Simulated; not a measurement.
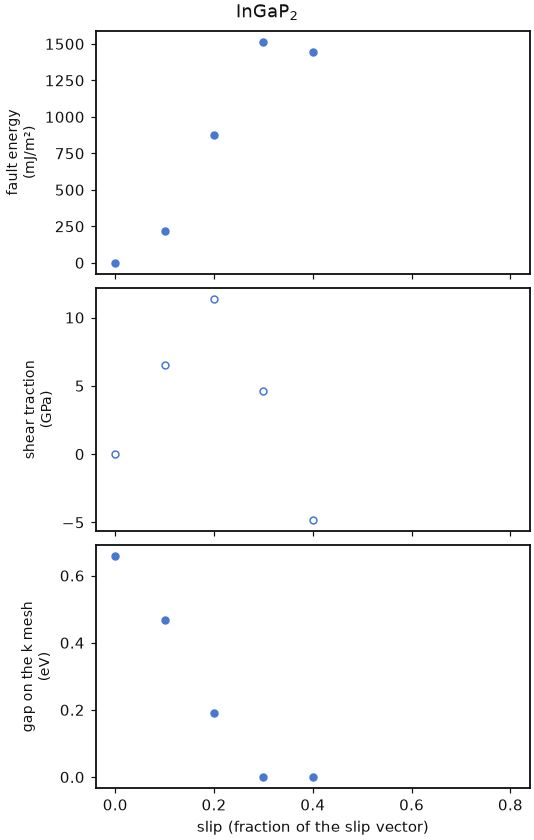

Plotted: fault energy, shear traction and gap on the k mesh against slip for InGaP₂, space group R3m (No. 160).

Structure:
```yaml
crystal:
  lattice:
    - [0.00000, 2.30882, -6.56187]
    - [-3.99900, 0.00000, 0.00000]
    - [-1.99950, 10.38971, 0.00000]
  atoms:
    - { symbol: In, position: [0.49786, 0.83310, 0.12381] }
    - { symbol: In, position: [0.49786, 0.16643, 0.45714] }
    - { symbol: In, position: [0.49786, 0.49976, 0.79048] }
    - { symbol: Ga, position: [0.99981, 0.99998, 0.79004] }
    - { symbol: Ga, position: [0.99981, 0.33331, 0.12338] }
    - { symbol: Ga, position: [0.99981, 0.66665, 0.45671] }
    - { symbol: P, position: [0.64191, 0.96021, 0.86958] }
    - { symbol: P, position: [0.64191, 0.29355, 0.20291] }
    - { symbol: P, position: [0.64191, 0.62688, 0.53624] }
    - { symbol: P, position: [0.11042, 0.79005, 0.20991] }
    - { symbol: P, position: [0.11042, 0.12338, 0.54324] }
    - { symbol: P, position: [0.11042, 0.45671, 0.87657] }
```

Method: rigid slide of a crystal across a plane by tilting cell vector c, one fault a cell, unrelaxed, by plane-wave density functional theory with PAW datasets, free energies less that of the undisturbed cell; scalar-relativistic. Level: PBEsol, no spin polarisation.

- wave cutoff: 420 eV
- k mesh: 4×7×3
- occupations: Gaussian
- smearing width: 0.05 eV
- k shift: (0, 0, 0) (mesh steps)
- start: relaxed
- height of the cut: 0 (fraction of cell vector c)
- slip vector: (1, 0) (multiples of cell vectors a and b)

The points at slip 0.6 and 0.8 are left out of the plot. What values does the calculation give there?

```json
{"slip (fraction of the slip vector)": "0.6", "fault energy (mJ/m²)": "1090.8", "shear traction (GPa)": "1.10", "gap on the k mesh (eV)": "0.000"}
{"slip (fraction of the slip vector)": "0.8", "fault energy (mJ/m²)": "754.8", "shear traction (GPa)": "-8.34", "gap on the k mesh (eV)": "0.120"}
```

Note: gap closes along the scan on a mesh chosen for the insulator; odd k mesh can miss points on the zone edge.

Cost: 7 of the runs behind this (PBEsol single point; inputs of 12 atoms) took 45 to 68 s of wall time each (median 52 s), on 2 threads of Arm Neoverse V1. Launch command: `dft run input.yaml --threads 2 --pin off --max-ram 5120MiB --backend cpu --events-out ev --progress --plain --runs-dir out`. The hosts were shared, so the times are rough. The program was a development build.
